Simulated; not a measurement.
**What a change does: single-point calculation on SnO**

System: SnO (4 atoms in the cell).
Method of run 1: DFT, PBEsol, dispersion d4, plane waves, PAW, PAW set soft_1, no spin polarisation.

The structure derives from an entry of the Crystallography Open Database. Text and figures count atoms from 1; the logs count them from 0 in places.

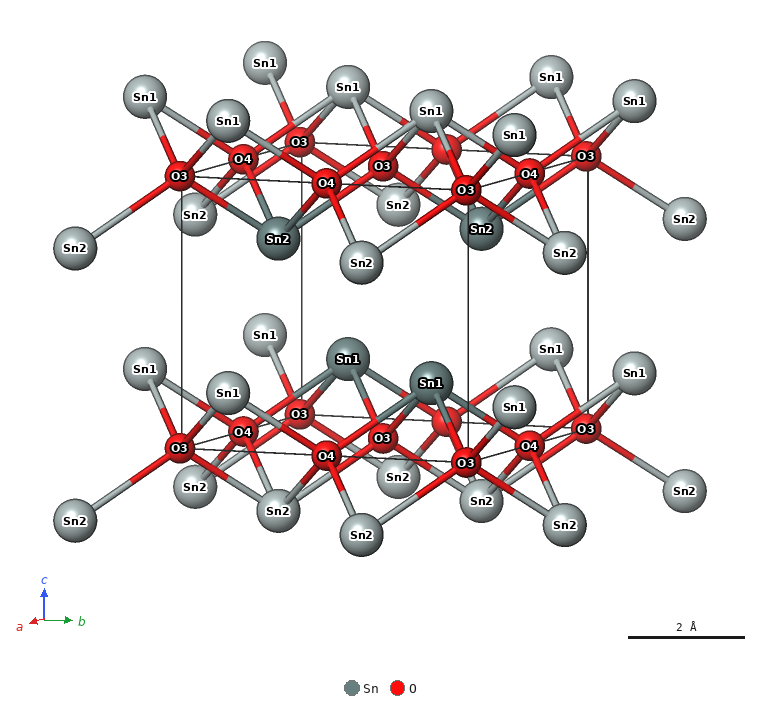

The structure (ball-and-stick view of the cell 2 times as large as that of the calculation, set on its symmetry axes, seen slightly off an axis; neighbours outside the cell are drawn fainter; atoms are numbered from 1 in the order of the input). Near neighbours in the crystal (not all of them lie inside the picture): Sn has 4 O at 2.12 to 2.34 Å; O has 4 Sn at 2.12 to 2.34 Å.

The input, run 1:
```yaml
crystal:
  lattice:
    - [3.804254059, 0.0, 0.0]
    - [0.0, 3.804254059, 0.0]
    - [0.0, 0.0, 4.7505758552]
  atoms:
    - { symbol: Sn, position: [-0.0406650023, 0.4593349977, 0.2424656074] }
    - { symbol: Sn, position: [0.5406650023, 0.0406650023, 0.7575343926] }
    - { symbol: O, position: [0.0061573176, -0.0061573176, 0.0] }
    - { symbol: O, position: [0.4938426824, 0.5061573176, 0.0] }
kpoints:
  mp_grid: { grid: [10, 10, 8] }
hamiltonian:
  xc: pbesol
  pseudopotentials: { kind: paw, paw: { folder: soft_1 } }
  dispersion: d4
scf:
  occupations: { method: gaussian, width: 0.15 }
output:
  forces: true
  eigenvalues: true
  stress: true
```

Command:
```bash
dft run input.yaml --threads 1 --pin off --max-ram 2048MiB --backend cpu --events-out ev --progress --plain --runs-dir out
```

Hardware: 1 thread of Arm Neoverse N1, 98 GiB of memory available, shared host.

Output, shortened to warnings, some set-up lines, iterations and results (run 1):
```
Warning: [file] the record states the generating functional pbe (its physics header spells it `PBE`), which answers neither for hamiltonian.xc's functional nor for the pbesol family's — results may be inconsistent (PPs are generated against a specific XC)
Warning: [file] the record states the generating functional pbe (its physics header spells it `PBE`), which answers neither for hamiltonian.xc's functional nor for the pbesol family's — results may be inconsistent (PPs are generated against a specific XC)
Basis set: ecut = 420 eV, 1327 PW (Γ), exchange–correlation on 54×54×64 points (8 copies of the dense FFT grid, shifted against one another)
Symmetry: 4 space group operations
k-points: 227 of 800
Initial density: superposition of atomic densities (chi_scale 0.1, normalization cell, long waves kept (reshape's long-wave potential 0.15 eV rms))
[...]
SCF iter   1: F=—  HF=-13022.550079 eV  |F-HF|=—  |Δ(HF+E_count)|=         —  Δρ=5.26e-2  dr2=2.43e0  ethr=3.10e-3  ⟨swp⟩=5.7  Hψ=24986  notcnv=0
SCF iter   2: F=—  HF=-13022.146588 eV  |F-HF|=—  |Δ(HF+E_count)|=   4.03e-1  Δρ=2.56e-2  dr2=7.66e-1  ethr=3.10e-3  ⟨swp⟩=3.3  Hψ=12706  notcnv=0
SCF iter   3: F=—  HF=-13021.991454 eV  |F-HF|=—  |Δ(HF+E_count)|=   1.55e-1  Δρ=1.44e-2  dr2=2.29e-1  ethr=1.91e-3  ⟨swp⟩=3.2  Hψ=10975  notcnv=0
SCF iter   4: F=—  HF=-13021.948385 eV  |F-HF|=—  |Δ(HF+E_count)|=   4.31e-2  Δρ=5.06e-3  dr2=2.60e-2  ethr=5.73e-4  ⟨swp⟩=3.0  Hψ=11025  notcnv=0
SCF iter   5: F=—  HF=-13021.945188 eV  |F-HF|=—  |Δ(HF+E_count)|=   3.20e-3  Δρ=1.41e-3  dr2=2.71e-3  ethr=6.49e-5  ⟨swp⟩=2.0  Hψ=8973  notcnv=0
SCF iter   6: F=—  HF=-13021.945419 eV  |F-HF|=—  |Δ(HF+E_count)|=   2.31e-4  Δρ=6.39e-4  dr2=4.47e-4  ethr=6.78e-6  ⟨swp⟩=2.9  Hψ=9898  notcnv=0
SCF iter   7: F=—  HF=-13021.945449 eV  |F-HF|=—  |Δ(HF+E_count)|=   3.04e-5  Δρ=2.10e-4  dr2=4.56e-5  ethr=1.12e-6  ⟨swp⟩=3.0  Hψ=10383  notcnv=0
SCF iter   8: F=—  HF=-13021.945414 eV  |F-HF|=—  |Δ(HF+E_count)|=   3.48e-5  Δρ=7.77e-5  dr2=3.93e-6  ethr=1.14e-7  ⟨swp⟩=3.0  Hψ=9982  notcnv=0
SCF iter   9: F=—  HF=-13021.945415 eV  |F-HF|=—  |Δ(HF+E_count)|=   5.53e-7  Δρ=2.86e-5  dr2=5.36e-7  ethr=9.82e-9  ⟨swp⟩=2.1  Hψ=9774  notcnv=0
SCF iter  10: F=-13021.945415 eV  HF=-13021.945415 eV  |F-HF|=4.87e-9  |Δ(HF+E_count)|=   3.04e-8  Δρ=6.14e-6  dr2=3.15e-8  ethr=2.50e-10  ⟨swp⟩=6.9  Hψ=27143  notcnv=0
SCF 1 converged in 10 iterations: F = -13021.945415 eV  dr2 = 3.15e-8
SCF converged after 10 iterations
Free energy (F): -13021.945415 eV
Harris-Foulkes:  -13021.945415 eV  (|F-HF|=4.87e-9)
Internal energy: -13021.943585 eV  (E = F + TS)
E sigma→0 (E₀):  -13021.944500 eV
Entropy (-TS):   -0.001829 eV (-0.457 meV/atom)
Fermi energy:    10.199314 eV
--- Per-component energies (eV) ---
  E_band       = -178.610920
  E_kinetic    = 673.404954
  E_local      = -2931.743979  (includes V_loc(G=0)·N_el)
  E_nonlocal   = 399.926726
  E_hartree    = 1377.607346
  E_xc         = -391.300991
  E_vxc        = -342.848301  (∫ρ·V_xc dr)
  E_paw        = -8905.309154  (= ΣΔE_a)
  E_vpaw       = -732.574321  (= ΣTr[D̂ρ^β])
  E_aug_tail   = 0.002136  (compensation charges beyond the density's cutoff)
  E_ewald      = -3244.531864
  E_disp       = -0.639014  (pairwise vdW)
  E_core_change = 0.640255  (= ΣΔE_core)
  E_smearing   = -0.001829  (= −TS)
  E_closure    = -0.000000  (closes the sum)
  Σ components = -13021.945415   (vs F -13021.945415, Δ=0.00e0)
--- Forces (eV/Å), atoms counted from 1 ---
  atom   1  Sn     0.88891453     0.88891453     0.42227152
  atom   2  Sn    -0.88891453    -0.88891453    -0.42227152
  atom   3  O      0.00712323    -0.00712323     0.00000000
  atom   4  O     -0.00712323     0.00712323     0.00000000
  max |Σ_I F_I| component: 1.11e-16 eV/Å
--- Stress (GPa, compression-positive) ---
        0.627068       0.624706       3.538565
        0.624706       0.627068       3.538565
        3.538565       3.538565       1.253951
  P = ⅓ Tr σ = 0.8360 GPa (8.360 kbar)
```

For run 2 the input was changed thus:
```diff
+basis:
+  ecutwfc: 520.0
-  dispersion: d4
```

Predict how the results change.

The total energies belong to different models, so their difference says nothing on which is more stable or more accurate. The pressure goes from 0.84 to 2.25 GPa. The number of SCF iterations is the same. The plane waves at Γ go from 1327 to 1833. On the same kind of shared host run 2 took about 1.4 times as long.

Output, shortened to warnings, some set-up lines, iterations and results (run 2):
```
Warning: [file] the record states the generating functional pbe (its physics header spells it `PBE`), which answers neither for hamiltonian.xc's functional nor for the pbesol family's — results may be inconsistent (PPs are generated against a specific XC)
Warning: [file] the record states the generating functional pbe (its physics header spells it `PBE`), which answers neither for hamiltonian.xc's functional nor for the pbesol family's — results may be inconsistent (PPs are generated against a specific XC)
Basis set: ecut = 520 eV, 1833 PW (Γ), exchange–correlation on 60×60×72 points (8 copies of the dense FFT grid, shifted against one another)
Symmetry: 4 space group operations
k-points: 227 of 800
Initial density: superposition of atomic densities (chi_scale 0.1, normalization cell, long waves kept (reshape's long-wave potential 0.15 eV rms))
[...]
SCF iter   1: F=—  HF=-13021.916499 eV  |F-HF|=—  |Δ(HF+E_count)|=         —  Δρ=5.26e-2  dr2=2.44e0  ethr=3.10e-3  ⟨swp⟩=5.7  Hψ=25297  notcnv=0
SCF iter   2: F=—  HF=-13021.513065 eV  |F-HF|=—  |Δ(HF+E_count)|=   4.03e-1  Δρ=2.56e-2  dr2=7.65e-1  ethr=3.10e-3  ⟨swp⟩=3.5  Hψ=12803  notcnv=0
SCF iter   3: F=—  HF=-13021.359233 eV  |F-HF|=—  |Δ(HF+E_count)|=   1.54e-1  Δρ=1.44e-2  dr2=2.28e-1  ethr=1.91e-3  ⟨swp⟩=3.4  Hψ=11014  notcnv=0
SCF iter   4: F=—  HF=-13021.316810 eV  |F-HF|=—  |Δ(HF+E_count)|=   4.24e-2  Δρ=5.15e-3  dr2=2.63e-2  ethr=5.71e-4  ⟨swp⟩=3.0  Hψ=10996  notcnv=0
SCF iter   5: F=—  HF=-13021.313435 eV  |F-HF|=—  |Δ(HF+E_count)|=   3.38e-3  Δρ=1.43e-3  dr2=2.78e-3  ethr=6.59e-5  ⟨swp⟩=2.0  Hψ=9009  notcnv=0
SCF iter   6: F=—  HF=-13021.313689 eV  |F-HF|=—  |Δ(HF+E_count)|=   2.54e-4  Δρ=6.59e-4  dr2=4.74e-4  ethr=6.95e-6  ⟨swp⟩=2.8  Hψ=9891  notcnv=0
SCF iter   7: F=—  HF=-13021.313715 eV  |F-HF|=—  |Δ(HF+E_count)|=   2.65e-5  Δρ=2.17e-4  dr2=4.81e-5  ethr=1.19e-6  ⟨swp⟩=3.0  Hψ=10107  notcnv=0
SCF iter   8: F=—  HF=-13021.313734 eV  |F-HF|=—  |Δ(HF+E_count)|=   1.88e-5  Δρ=8.18e-5  dr2=4.28e-6  ethr=1.20e-7  ⟨swp⟩=3.0  Hψ=9997  notcnv=0
SCF iter   9: F=—  HF=-13021.313735 eV  |F-HF|=—  |Δ(HF+E_count)|=   5.66e-7  Δρ=3.16e-5  dr2=6.31e-7  ethr=1.07e-8  ⟨swp⟩=2.1  Hψ=9810  notcnv=0
SCF iter  10: F=-13021.313735 eV  HF=-13021.313735 eV  |F-HF|=6.32e-9  |Δ(HF+E_count)|=   4.57e-8  Δρ=6.45e-6  dr2=3.47e-8  ethr=2.50e-10  ⟨swp⟩=7.1  Hψ=27684  notcnv=0
SCF 1 converged in 10 iterations: F = -13021.313735 eV  dr2 = 3.47e-8
SCF converged after 10 iterations
Free energy (F): -13021.313735 eV
Harris-Foulkes:  -13021.313735 eV  (|F-HF|=6.32e-9)
Internal energy: -13021.311905 eV  (E = F + TS)
E sigma→0 (E₀):  -13021.312820 eV
Entropy (-TS):   -0.001830 eV (-0.457 meV/atom)
Fermi energy:    10.199103 eV
--- Per-component energies (eV) ---
  E_band       = -178.617620
  E_kinetic    = 673.191061
  E_local      = -2931.731102  (includes V_loc(G=0)·N_el)
  E_nonlocal   = 400.124967
  E_hartree    = 1377.610855
  E_xc         = -391.244412
  E_vxc        = -342.772602  (∫ρ·V_xc dr)
  E_paw        = -8905.372240  (= ΣΔE_a)
  E_vpaw       = -732.659799  (= ΣTr[D̂ρ^β])
  E_aug_tail   = 0.000576  (compensation charges beyond the density's cutoff)
  E_ewald      = -3244.531864
  E_core_change = 0.640255  (= ΣΔE_core)
  E_smearing   = -0.001830  (= −TS)
  E_closure    = -0.000000  (closes the sum)
  Σ components = -13021.313735   (vs F -13021.313735, Δ=0.00e0)
--- Forces (eV/Å), atoms counted from 1 ---
  atom   1  Sn     0.89242260     0.89242260     0.41922967
  atom   2  Sn    -0.89242260    -0.89242260    -0.41922967
  atom   3  O      0.01066475    -0.01066475     0.00000000
  atom   4  O     -0.01066475     0.01066475     0.00000000
  max |Σ_I F_I| component: 1.11e-16 eV/Å
--- Stress (GPa, compression-positive) ---
        2.029775       0.618948       3.550616
        0.618948       2.029775       3.550616
        3.550617       3.550617       2.695661
  P = ⅓ Tr σ = 2.2517 GPa (22.517 kbar)
```

The two runs side by side:

| quantity | run 1 | run 2 |
| --- | --- | --- |
| outcome | converged | converged |
| free energy per atom (eV) | −3255.4864 | −3255.3284 |
| energy per atom, smearing taken to zero (eV) | −3255.4861 | −3255.3282 |
| gap on the mesh (eV) | 0.00 | 0.00 |
| pressure (GPa) | 0.84 | 2.25 |
| largest force (eV/Å) | 1.326 | 1.330 |
| SCF iterations | 10 | 10 |
| irreducible k-points | 227 | 227 |
| plane waves at Γ | 1327 | 1833 |
| wall time (shared host) | 44 s | 62 s |

For both runs: Warnings: the PAW datasets were made with another functional.
